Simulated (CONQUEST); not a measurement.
# Ta: band-structure run

Ta (P-1, 2 atoms in the cell), computed with Kohn-Sham DFT of a periodic cell, LDA-GTH, PseudoDojo NC LDA, no spin polarisation (CONQUEST 1.3).

The structure derives from an entry of the Crystallography Open Database. It belongs to a series of runs on one base structure; here: atoms of the box moved at random by about 0.05 A.

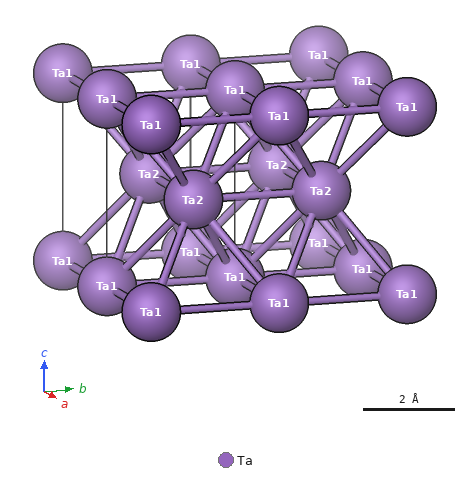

**Figure 1.** The structure (ball-and-stick view of the cell of the calculation, repeated 2 × 2 × 1, seen slightly off an axis; atoms are numbered from 1 in the order of the input). Near neighbours in the crystal (not all of them lie inside the picture): Ta has 12 Ta at 2.93 to 3.04 Å.

## Summary

- outcome: converged
- space group (tolerance 0.01 Å): P-1 (2)
- electrons treated: 26
- Fermi energy of the self-consistent step: −6.747 eV
- gap on the band path: 0.00 eV
- hardware: 1 thread of Intel Xeon (Sapphire Rapids), 16 GiB of memory available, shared host
- wall time: 5.2 s
- peak memory: 0.3 GiB

## Remarks

Further notes kept with the run: read_and_write: Functional in input file differs to pseudopotential but proceeding: 2 -1012. Spin–orbit coupling is left out, which matters for Ta.

## Input
```
IO.Title Ta
IO.Coordinates coords.dat
IO.FractionalAtomicCoords T
IO.Iprint 2
IO.Iprint_init 1
General.NumberOfSpecies 1
General.PseudopotentialType hamann
General.FunctionalType 2
General.DifferentFunctional T
AtomMove.TypeOfRun static
AtomMove.FullStress T
Grid.GridCutoff 120
DM.SolutionMethod diagon
Diag.MPMesh F
Diag.kT 0.00099223
minE.SCTolerance 1e-6
SC.MaxIters 100
minE.SelfConsistent F
General.LoadRho T
Diag.KspaceLines T
Diag.NumKptLines 9
Diag.NumKpts 8
IO.writeDOS T
%block ChemicalSpeciesLabel
1 180.950 Ta
%endblock
%block Diag.KpointLines
0.000000 0.000000 0.000000
0.000000 0.500000 0.000000
0.000000 0.500000 0.000000
0.500000 0.500000 0.000000
0.500000 0.500000 0.000000
0.000000 0.000000 0.000000
0.000000 0.000000 0.000000
0.000000 0.000000 0.500000
0.000000 0.000000 0.500000
0.000000 0.500000 0.500000
0.000000 0.500000 0.500000
0.500000 0.500000 0.500000
0.500000 0.500000 0.500000
0.000000 0.000000 0.500000
0.000000 0.500000 0.000000
0.000000 0.500000 0.500000
0.500000 0.500000 0.000000
0.500000 0.500000 0.500000
%endblock
```

Command:
```bash
Conquest (self-consistent run, then this one in the same folder)
```

## Output
```
Simulation cell dimensions:     5.6389 a0 x     5.6389 a0 x     7.9746 a0

      Atomic coordinates (a0)
         Atom         X         Y         Z  Species
            1    5.5897    0.0309    7.9075        1
            2    2.8507    2.8341    4.0005        1
    Using
        This calculation includes non-local pseudopotentials,
         with a maximum core radius of      7.69991177

    Job title: Ta
    Job to be run: static calculation

    Ground state search:
      Support functions represented with PAO basis
      1:1 PAO to SF mapping
      Non-spin-polarised electrons
      Solving for the K matrix using diagonalisation
      Using Fermi-Dirac smearing

    Integration grid size:     32 x   32 x   40

    Integration grid spacing:  0.176 a0 x 0.176 a0 x 0.199 a0

    Number of species:  1
    --------------------------------------------------------
    |   #  mass (au)  Charge (e)  SF Rad (a0)  NSF  Label  |
    --------------------------------------------------------
    |   1    180.950      13.000        7.975   19  Ta     |
    --------------------------------------------------------

    The functional used will be LDA GTH96

           radial cut-off to be used is taken to be max PAO cut-off radius for this species:    7.699912

           greatest ang. mom. for making density from PAOs:  2
    Minimum blocs/proc is      640. Maximum blocs/proc is      640
    set_atom_dens: In set_atomic_density, electrons :      26.000000000000
 matrix_size & matrix_size_padH =           38          38

    Screened ion int: energy:     -89.913312767339 Ha

          Harris-Foulkes Energy            :      -130.313692784079478 Ha
          GroundState Energy (E-(1/2)TS)   :      -130.313823604754219 Ha
          Free Energy (E-TS)               :      -130.313954425428960 Ha
          DFT Total Energy                 :      -130.182799556659205 Ha
          Total number of electrons        :        26.000046178522997
      | Number of electrons      =        26.000046
      |* band energy as 2Tr[K.H] =       -32.275892010731532 Ha
      |  screened ion-ion energy =       -89.913312767338581 Ha
      |  Ha correction           =         0.846454645071879 Ha
      |  XC correction           =        -8.970942651081243 Ha
      | GS Energy as E-(1/2)TS   =      -130.313823604754219 Ha
      | Free Energy as E-TS      =      -130.313954425428960 Ha
      |* Harris-Foulkes energy   =      -130.313692784079478 Ha
      |* DFT total energy        =      -130.182799556659205 Ha
      |  estimated accuracy      =        -0.130893227420273 Ha
    get_E_and_F: Change in energy during last step of electronic optimisation:  0.00000E+00

    BIBLIOGRAPHY: Please consider citing the following references in the conquest.bib file

    CONQUEST:         Bowler2002pt, Miyazaki2004, Nakata2020
    Basis:            Bowler2019
    DM:               Bowler:2006xr
    Pseudopotentials: Hamann2013, Bowler2019

    Warnings written to file Conquest_warnings; please check
```

## File coords.dat
```
    5.6389250246     0.0000000000     0.0000000000
    0.0000000000     5.6389250246     0.0000000000
    0.0000000000     0.0000000000     7.9746442459
2
 -0.0087210000   0.0054720000  -0.0084140000 1 T T T
  0.5055420000   0.5025940000   0.5016490000 1 T T T
```
